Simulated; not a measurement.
## Si₈HO₁₆ (charge +1): geometry relaxation (part 1 of 3)

Si₈HO₁₆ (defect cell, 25 atoms in the cell, total charge +1), computed with DFT PBE, scalar-relativistic, plane waves, PAW, PAW set soft_1, no spin polarisation.

The structure derives from an entry of the Crystallography Open Database. It belongs to a series of runs on one base structure; here: end point A relaxed. Figures and captions count atoms from 1; the log counts them from 0 in places.

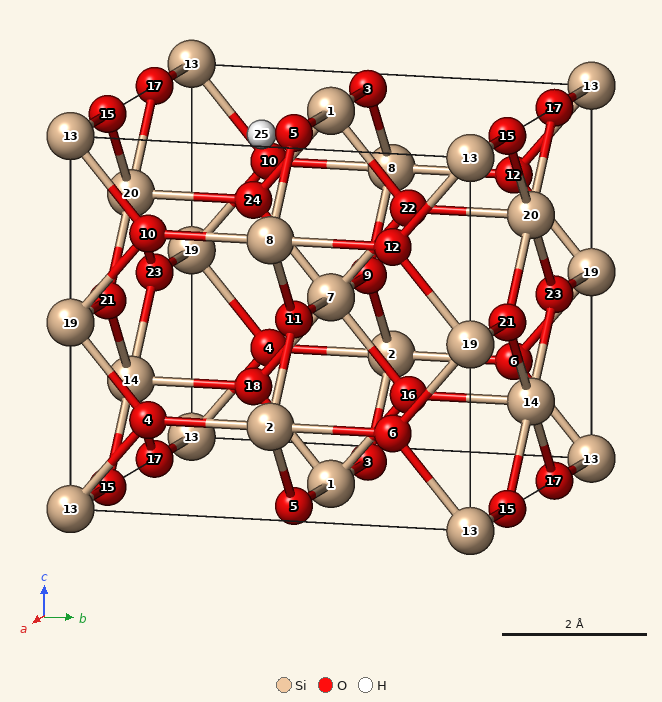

Figure 1. The structure as given in the input (ball-and-stick view of the cell of the calculation, seen slightly off an axis; atoms are numbered from 1 in the order of the input). An atom can appear more than once, as a periodic image.

**Input file**
```yaml
crystal:
  lattice:
    - [-4.1246, -4.1246, 0.0]
    - [4.1246, -4.1246, 0.0]
    - [0.0, 0.0, 5.2948]
  atoms:
    - { symbol: Si, position: [0.5, 0.5, 0.0] }
    - { symbol: Si, position: [0.0, 0.5, 0.25] }
    - { symbol: O, position: [0.1943, 0.5, 0.0] }
    - { symbol: O, position: [0.0, 0.1943, 0.25] }
    - { symbol: O, position: [0.8057, 0.5, 0.0] }
    - { symbol: O, position: [0.0, 0.8057, 0.25] }
    - { symbol: Si, position: [0.5, 0.5, 0.5] }
    - { symbol: Si, position: [0.0, 0.5, 0.75] }
    - { symbol: O, position: [0.1943, 0.5, 0.5] }
    - { symbol: O, position: [0.0, 0.1943, 0.75] }
    - { symbol: O, position: [0.8057, 0.5, 0.5] }
    - { symbol: O, position: [0.0, 0.8057, 0.75] }
    - { symbol: Si, position: [0.0, 0.0, 0.0] }
    - { symbol: Si, position: [0.5, 0.0, 0.25] }
    - { symbol: O, position: [0.6943, 0.0, 0.0] }
    - { symbol: O, position: [0.5, 0.6943, 0.25] }
    - { symbol: O, position: [0.3057, 0.0, 0.0] }
    - { symbol: O, position: [0.5, 0.3057, 0.25] }
    - { symbol: Si, position: [0.0, 0.0, 0.5] }
    - { symbol: Si, position: [0.5, 0.0, 0.75] }
    - { symbol: O, position: [0.6943, 0.0, 0.5] }
    - { symbol: O, position: [0.5, 0.6943, 0.75] }
    - { symbol: O, position: [0.3057, 0.0, 0.5] }
    - { symbol: O, position: [0.5, 0.3057, 0.75] }
    - { symbol: H, position: [0.2535505, 0.2516606, 0.8745209] }
total_charge: 1
basis:
  ecutwfc: 420.0
kpoints:
  mp_grid: { grid: [2, 2, 2] }
hamiltonian:
  xc: pbe
  pseudopotentials: { kind: paw, paw: { folder: soft_1 } }
scf:
  occupations: { method: gaussian, width: 0.05 }
  lower_state_search: "off"
relax:
  f_tol: 0.03
  max_steps: 60
  adjacent_minimum: "off"
output:
  write_density: true
  write_potential: true
  elf: true
  volumetric_format: npy
```

Run on 1 thread of Arm Neoverse V2, 24 GiB of memory available, shared host.

Command:
```bash
dft run input.yaml --threads 1 --pin off --max-ram 3072MiB --backend cpu --events-out ev --progress --plain --runs-dir out
```

**The program's output**
```
Engine: dft, aarch64-unknown-linux-gnu
Pseudopotentials: kind: paw
Pseudopotential: Si, paw, valence charge 4, recommended cutoff 420 eV (normal), [file]
Pseudopotential: O, paw, valence charge 6, recommended cutoff 420 eV (normal), [file]
Pseudopotential: H, paw, valence charge 1, recommended cutoff 420 eV (normal), [file]
Functional definition: PBE
  parameter kappa = 0.804
  parameter beta = 0.06672455060314922
  exchange = pbe_x(kappa = kappa, mu = beta*pi^2/3)
  correlation = pbe_c(beta = beta)
Crystal: 25 atoms, lattice volume = 180.154 Å³
Basis set: ecut = 420 eV, 3517 PW (Γ), exchange–correlation on 80×80×72 points (8 copies of the dense FFT grid, shifted against one another)
Bands: 89, of which v1, the nominal top of the filled ones, is band 64 counted from 1 (63 counted from 0)
Symmetry: 1 space group operations
Space group: P1 (ITA 1), of the structure as read, at distance tolerance 5.6e-5 Å
k-points: 8
Non-local potential: Si, projectors of the file, l = 0: 2, l = 1: 2, l = 2: 1
Non-local potential: O, projectors of the file, l = 0: 2, l = 1: 2, l = 2: 1
Non-local potential: H, projectors of the file, l = 0: 2, l = 1: 1
PAW form: soft (Blöchl's): semilocal exchange-correlation on the pseudo side does not see the compensation charge
PAW one-centre angular grid: Si, 110 points (default); XC on 64 Gauss nodes
PAW one-centre angular grid: O, 110 points (default); XC on 64 Gauss nodes
PAW one-centre angular grid: H, 110 points (default); XC on 64 Gauss nodes
Initial density: superposition of atomic densities (chi_scale 0.1, normalization cell), built separately for each of the 2 bonded fragments (scf.initial_density.interfragment_charge_transfer: auto; true builds it for the cell as a whole; a typed value also counts as a typed key of the start: scf.initial_density.chi_scale says what that changes, if anything)
Initial wavefunctions: pseudopotential atomic-orbital guess
Functional: x = pbe(κ = 0.804, μ = 0.2195149727645171), c = pbe(β = 0.06672455060314922)
SCF iter   1: F=—  HF=-14225.378913 eV  |F-HF|=—  |Δ(HF+E_count)|=         —  Δρ=1.72e-1  dr2=4.29e1  ethr=3.10e-3  ⟨swp⟩=6.5  Hψ=3288  notcnv=0  defer=88
preconditioner: auto → Resta (q_TF=auto, 2.577 Å⁻¹)  ε∞=3.4  [insulator: Δε(μ)=6.594 eV  Ē_g=20.225 eV  σ=0.050 eV  W_gap=1.00  n_scr=48 (ndim 8)  ℏωp=31.3 eV  f_vac=0.000  D(μ)=0.00/eV (n_scr^D=0)  ε∞_Penn≈3.4]
SCF iter   2: F=—  HF=-14213.123184 eV  |F-HF|=—  |Δ(HF+E_count)|=    1.23e1  Δρ=5.01e-2  dr2=2.25e0  ethr=3.10e-3  ⟨swp⟩=4.5  Hψ=1638  notcnv=0  defer=150
SCF iter   3: F=—  HF=-14213.011905 eV  |F-HF|=—  |Δ(HF+E_count)|=   1.11e-1  Δρ=2.54e-2  dr2=4.82e-1  ethr=1.75e-3  ⟨swp⟩=2.0  Hψ=872  notcnv=0  defer=152
SCF iter   4: F=—  HF=-14213.076226 eV  |F-HF|=—  |Δ(HF+E_count)|=   6.43e-2  Δρ=1.75e-3  dr2=3.86e-3  ethr=3.77e-4  ⟨swp⟩=4.0  Hψ=1158  notcnv=0  defer=152
SCF iter   5: F=—  HF=-14213.079072 eV  |F-HF|=—  |Δ(HF+E_count)|=   2.85e-3  Δρ=5.35e-4  dr2=3.72e-4  ethr=3.01e-6  ⟨swp⟩=2.0  Hψ=1198  notcnv=0  defer=152
SCF iter   6: F=—  HF=-14213.079077 eV  |F-HF|=—  |Δ(HF+E_count)|=   5.74e-6  Δρ=2.91e-4  dr2=1.05e-4  ethr=2.91e-7  ⟨swp⟩=2.0  Hψ=1107  notcnv=0  defer=152
SCF iter   7: F=-14213.079059 eV  HF=-14213.079058 eV  |F-HF|=6.56e-7  |Δ(HF+E_count)|=   1.94e-5  Δρ=3.87e-5  dr2=2.01e-6  ethr=1.76e-8  ⟨swp⟩=9.2  Hψ=5392  notcnv=0
SCF 1 converged in 7 iterations: F = -14213.079059 eV  dr2 = 2.01e-6
  greatest PAW one-centre occupation: 0.865 electrons in one spin orbital (limit 2), on the O atom at site 23 (counted from 0), in its partial waves of l = 0
relax step   1: F+E_penalty+E_count = -14213.07905855 eV  Δ(F+E_penalty+E_count) = +0.000e0 eV  max|allowed force component| = 2.549e0 eV/Å  Δτ_max = 0.0000 Å  (7 SCF iters, dr2 threshold 2.25e-5 eV, accepted)
Initial density: handed on by an earlier stage of this run
Initial wavefunctions: those handed on with the density
iter 1 solved again at ethr=3.90e-5 eV; its pass at ethr=3.10e-3 eV (dr2=4.99e-2 eV) is discarded
SCF iter   1: F=—  HF=-14213.525159 eV  |F-HF|=—  |Δ(HF+E_count)|=         —  Δρ=5.39e-3  dr2=5.14e-2  ethr=3.90e-5  ⟨swp⟩=2.0  Hψ=2422  notcnv=0  defer=152
preconditioner: auto → Resta (q_TF=auto, 2.577 Å⁻¹)  ε∞=3.6  [insulator: Δε(μ)=4.705 eV  Ē_g=19.231 eV  σ=0.050 eV  W_gap=1.00  n_scr=48 (ndim 8)  ℏωp=31.3 eV  f_vac=0.000  D(μ)=0.00/eV (n_scr^D=0)  ε∞_Penn≈3.6]
SCF iter   2: F=—  HF=-14213.509981 eV  |F-HF|=—  |Δ(HF+E_count)|=   1.52e-2  Δρ=2.60e-3  dr2=1.17e-2  ethr=3.90e-5  ⟨swp⟩=2.1  Hψ=882  notcnv=0  defer=152
SCF iter   3: F=—  HF=-14213.506302 eV  |F-HF|=—  |Δ(HF+E_count)|=   3.68e-3  Δρ=5.16e-4  dr2=4.67e-4  ethr=9.18e-6  ⟨swp⟩=2.0  Hψ=934  notcnv=0  defer=152
SCF iter   4: F=—  HF=-14213.506230 eV  |F-HF|=—  |Δ(HF+E_count)|=   7.22e-5  Δρ=2.65e-4  dr2=7.39e-5  ethr=7.81e-8  ⟨swp⟩=10.0  Hψ=5878  notcnv=0
SCF iter   5: F=-14213.506220 eV  HF=-14213.506220 eV  |F-HF|=2.24e-7  |Δ(HF+E_count)|=   1.07e-5  Δρ=3.77e-5  dr2=2.14e-6  ethr=5.77e-8  ⟨swp⟩=10.9  Hψ=5981  notcnv=0
SCF 2 converged in 5 iterations: F = -14213.506220 eV  dr2 = 2.14e-6
  greatest PAW one-centre occupation: 0.864 electrons in one spin orbital (limit 2), on the O atom at site 23 (counted from 0), in its partial waves of l = 0
relax step   2: F+E_penalty+E_count = -14213.50621987 eV  Δ(F+E_penalty+E_count) = -4.272e-1 eV  max|allowed force component| = 1.612e0 eV/Å  Δτ_max = 0.0361 Å  (5 SCF iters, dr2 threshold 1.00e-4 eV, accepted)
SCF iter   1: F=—  HF=-14213.806703 eV  |F-HF|=—  |Δ(HF+E_count)|=         —  Δρ=8.60e-3  dr2=1.31e-1  ethr=1.03e-3  ⟨swp⟩=5.6  Hψ=1791  notcnv=0  defer=146
preconditioner: auto → Resta (q_TF=auto, 2.577 Å⁻¹)  ε∞=3.6  [insulator: Δε(μ)=5.851 eV  Ē_g=19.236 eV  σ=0.050 eV  W_gap=1.00  n_scr=48 (ndim 8)  ℏωp=31.3 eV  f_vac=0.000  D(μ)=0.00/eV (n_scr^D=0)  ε∞_Penn≈3.6]
SCF iter   2: F=—  HF=-14213.767878 eV  |F-HF|=—  |Δ(HF+E_count)|=   3.88e-2  Δρ=4.25e-3  dr2=2.98e-2  ethr=1.02e-4  ⟨swp⟩=2.1  Hψ=1039  notcnv=0  defer=146
SCF iter   3: F=—  HF=-14213.757346 eV  |F-HF|=—  |Δ(HF+E_count)|=   1.05e-2  Δρ=8.97e-4  dr2=1.31e-3  ethr=2.33e-5  ⟨swp⟩=2.0  Hψ=981  notcnv=0  defer=146
SCF iter   4: F=—  HF=-14213.757118 eV  |F-HF|=—  |Δ(HF+E_count)|=   2.28e-4  Δρ=4.11e-4  dr2=1.87e-4  ethr=1.02e-6  ⟨swp⟩=2.0  Hψ=1053  notcnv=0  defer=146
SCF iter   5: F=-14213.757096 eV  HF=-14213.757098 eV  |F-HF|=1.54e-6  |Δ(HF+E_count)|=   2.02e-5  Δρ=7.76e-5  dr2=9.56e-6  ethr=7.81e-8  ⟨swp⟩=9.8  Hψ=5553  notcnv=0
SCF 3 converged in 5 iterations: F = -14213.757096 eV  dr2 = 9.56e-6
  greatest PAW one-centre occupation: 0.862 electrons in one spin orbital (limit 2), on the O atom at site 23 (counted from 0), in its partial waves of l = 0
relax step   3: F+E_penalty+E_count = -14213.75709640 eV  Δ(F+E_penalty+E_count) = -2.509e-1 eV  max|allowed force component| = 2.326e-1 eV/Å  Δτ_max = 0.0589 Å  (5 SCF iters, dr2 threshold 1.00e-4 eV, accepted)
SCF iter   1: F=—  HF=-14213.769552 eV  |F-HF|=—  |Δ(HF+E_count)|=         —  Δρ=1.72e-3  dr2=4.72e-3  ethr=4.00e-5  ⟨swp⟩=4.2  Hψ=1584  notcnv=0  defer=146
[...]
preconditioner: auto → Resta (q_TF=auto, 2.577 Å⁻¹)  ε∞=3.6  [insulator: Δε(μ)=5.973 eV  Ē_g=19.231 eV  σ=0.050 eV  W_gap=1.00  n_scr=48 (ndim 8)  ℏωp=31.3 eV  f_vac=0.000  D(μ)=0.00/eV (n_scr^D=0)  ε∞_Penn≈3.6]
  greatest PAW one-centre occupation: 0.863 electrons in one spin orbital (limit 2), on the O atom at site 23 (counted from 0), in its partial waves of l = 0
relax step   4: F+E_penalty+E_count = -14213.76709483 eV  Δ(F+E_penalty+E_count) = -9.998e-3 eV  max|allowed force component| = 2.056e-1 eV/Å  Δτ_max = 0.0192 Å  (5 SCF iters, dr2 threshold 3.38e-6 eV, accepted)
preconditioner: auto → Resta (q_TF=auto, 2.577 Å⁻¹)  ε∞=3.6  [insulator: Δε(μ)=6.002 eV  Ē_g=19.240 eV  σ=0.050 eV  W_gap=1.00  n_scr=48 (ndim 8)  ℏωp=31.3 eV  f_vac=0.000  D(μ)=0.00/eV (n_scr^D=0)  ε∞_Penn≈3.6]
relax step   5: F+E_penalty+E_count = -14213.81975653 eV  Δ(F+E_penalty+E_count) = -5.266e-2 eV  max|allowed force component| = 8.016e-1 eV/Å  Δτ_max = 0.1006 Å  (6 SCF iters, dr2 threshold 2.64e-6 eV, accepted)
preconditioner: auto → Resta (q_TF=auto, 2.577 Å⁻¹)  ε∞=3.6  [insulator: Δε(μ)=6.175 eV  Ē_g=19.283 eV  σ=0.050 eV  W_gap=1.00  n_scr=48 (ndim 8)  ℏωp=31.3 eV  f_vac=0.000  D(μ)=0.00/eV (n_scr^D=0)  ε∞_Penn≈3.6]
relax step   6: F+E_penalty+E_count = -14214.10499476 eV  Δ(F+E_penalty+E_count) = -2.852e-1 eV  max|allowed force component| = 1.475e0 eV/Å  Δτ_max = 0.1947 Å  (6 SCF iters, dr2 threshold 1.00e-4 eV, accepted)
preconditioner: auto → Resta (q_TF=auto, 2.577 Å⁻¹)  ε∞=3.6  [insulator: Δε(μ)=6.166 eV  Ē_g=19.389 eV  σ=0.050 eV  W_gap=1.00  n_scr=48 (ndim 8)  ℏωp=31.3 eV  f_vac=0.000  D(μ)=0.00/eV (n_scr^D=0)  ε∞_Penn≈3.6]
  greatest PAW one-centre occupation: 0.870 electrons in one spin orbital (limit 2), on the O atom at site 23 (counted from 0), in its partial waves of l = 0
relax step   7: F+E_penalty+E_count = -14214.25234275 eV  Δ(F+E_penalty+E_count) = -1.473e-1 eV  max|allowed force component| = 2.384e0 eV/Å  Δτ_max = 0.1951 Å  (6 SCF iters, dr2 threshold 1.00e-4 eV, accepted)
preconditioner: auto → Resta (q_TF=auto, 2.577 Å⁻¹)  ε∞=3.6  [insulator: Δε(μ)=6.171 eV  Ē_g=19.360 eV  σ=0.050 eV  W_gap=1.00  n_scr=48 (ndim 8)  ℏωp=31.3 eV  f_vac=0.000  D(μ)=0.00/eV (n_scr^D=0)  ε∞_Penn≈3.6]
  greatest PAW one-centre occupation: 0.869 electrons in one spin orbital (limit 2), on the O atom at site 23 (counted from 0), in its partial waves of l = 0
relax step   8: F+E_penalty+E_count = -14214.54571869 eV  Δ(F+E_penalty+E_count) = -2.934e-1 eV  max|allowed force component| = 7.870e-1 eV/Å  Δτ_max = 0.2000 Å  (5 SCF iters, dr2 threshold 1.00e-4 eV, accepted)
preconditioner: auto → Resta (q_TF=auto, 2.577 Å⁻¹)  ε∞=3.6  [insulator: Δε(μ)=6.229 eV  Ē_g=19.346 eV  σ=0.050 eV  W_gap=1.00  n_scr=48 (ndim 8)  ℏωp=31.3 eV  f_vac=0.000  D(μ)=0.00/eV (n_scr^D=0)  ε∞_Penn≈3.6]
  greatest PAW one-centre occupation: 0.867 electrons in one spin orbital (limit 2), on the O atom at site 23 (counted from 0), in its partial waves of l = 0
relax step   9: F+E_penalty+E_count = -14214.63932810 eV  Δ(F+E_penalty+E_count) = -9.361e-2 eV  max|allowed force component| = 2.287e-1 eV/Å  Δτ_max = 0.1895 Å  (5 SCF iters, dr2 threshold 6.75e-5 eV, accepted)
preconditioner: auto → Resta (q_TF=auto, 2.577 Å⁻¹)  ε∞=3.6  [insulator: Δε(μ)=6.251 eV  Ē_g=19.337 eV  σ=0.050 eV  W_gap=1.00  n_scr=48 (ndim 8)  ℏωp=31.3 eV  f_vac=0.000  D(μ)=0.00/eV (n_scr^D=0)  ε∞_Penn≈3.6]
  greatest PAW one-centre occupation: 0.866 electrons in one spin orbital (limit 2), on the O atom at site 23 (counted from 0), in its partial waves of l = 0
relax step  10: F+E_penalty+E_count = -14214.64622626 eV  Δ(F+E_penalty+E_count) = -6.898e-3 eV  max|allowed force component| = 2.496e-2 eV/Å  Δτ_max = 0.0350 Å  (5 SCF iters, dr2 threshold 4.42e-6 eV, accepted)
preconditioner: auto → Resta (q_TF=auto, 2.577 Å⁻¹)  ε∞=3.6  [insulator: Δε(μ)=6.248 eV  Ē_g=19.338 eV  σ=0.050 eV  W_gap=1.00  n_scr=48 (ndim 8)  ℏωp=31.3 eV  f_vac=0.000  D(μ)=0.00/eV (n_scr^D=0)  ε∞_Penn≈3.6]
relax step  11: F+E_penalty+E_count = -14214.64622706 eV  Δ(F+E_penalty+E_count) = -7.944e-7 eV  max|allowed force component| = 2.498e-2 eV/Å  Δτ_max = 0.0000 Å  (3 SCF iters, accepted)
```

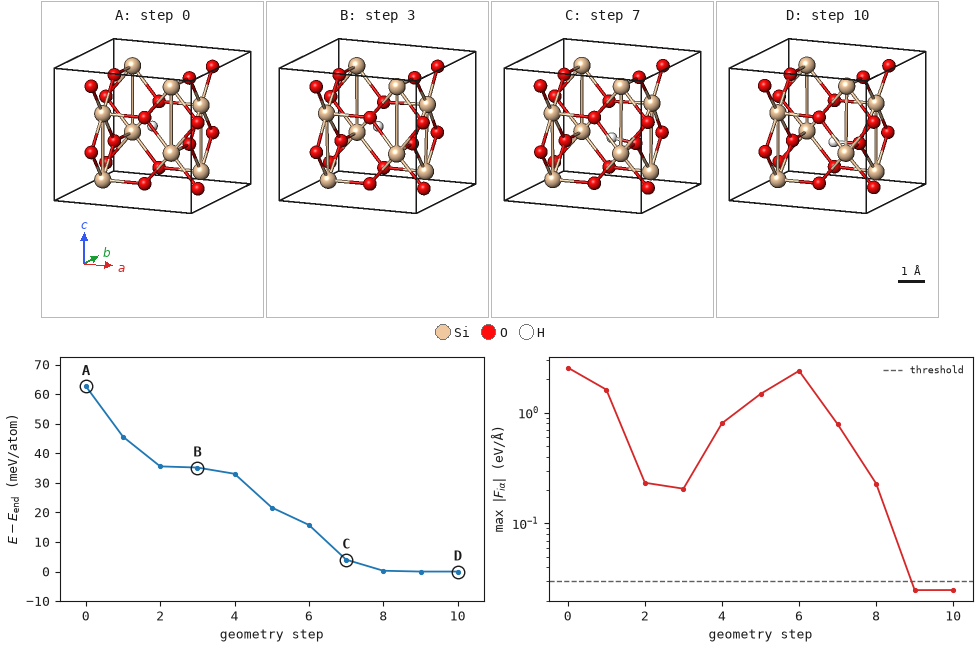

Figure 2. Frames of the relaxation (ball-and-stick view of the cell of the calculation (origin shifted), seen slightly off an axis) above the curves, on which the letters mark them (the first geometry is step 0 here and step 1 in the log).

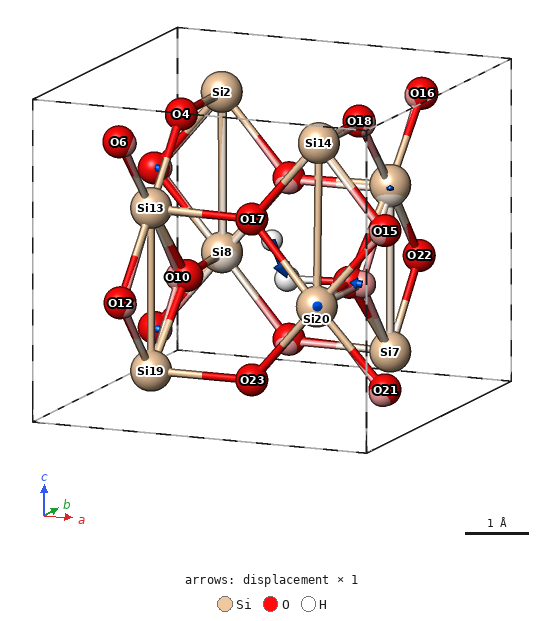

Figure 3. Start (faint) and end (solid) with the displacements as blue arrows, at true length (ball-and-stick view of the cell of the calculation (origin shifted), seen slightly off an axis). After 10 geometry steps the energy has fallen by 62.7 meV per atom. The largest force component goes from 2.5 to 0.025 eV/Å. The atom that moves furthest is H25 (0.68 Å). Largest moves by element: H 0.68 Å, O 0.21 Å, Si 0.14 Å. The cell doesn't change. Among the contacts that change: O24–H25 1.613 → 1.030 Å, Si1–O24 1.743 → 1.843 Å, Si20–O24 1.783 → 1.875 Å, Si1–Si7 2.647 → 2.737 Å. New near contacts form: O24–H25 (1.61 → 1.03 Å). Among the angles that change: Si1–O22–Si7 98.9° → 104.8°, Si1–O18–Si7 98.9° → 95.3°, Si1–O22–Si20 130.6° → 127.5°. (Atoms are counted from 1 in the order of the input.)

```
NSCF: frozen V_eff on 8 k-points
the band table was solved once a step of the walk had ended and its energy, with any forces and stress, was formed, with the checks that follow a solve (4213 applications of the Hamiltonian). They found nothing against the state; the energy, forces and stress were not computed again (output.eigenvalues in the input reference)
Free energy (F): -14214.646227 eV
Harris-Foulkes:  -14214.646227 eV  (|F-HF|=7.97e-8)
Internal energy: -14214.646227 eV  (E = F + TS)
E sigma→0 (E₀):  -14214.646227 eV
Fermi energy:    14.167180 eV
```

The PBE relaxation behind this (25 atoms in its input) took 81 s of wall time on one thread of Arm Neoverse V2. The machine was shared, so the time is rough. The program was a development build.
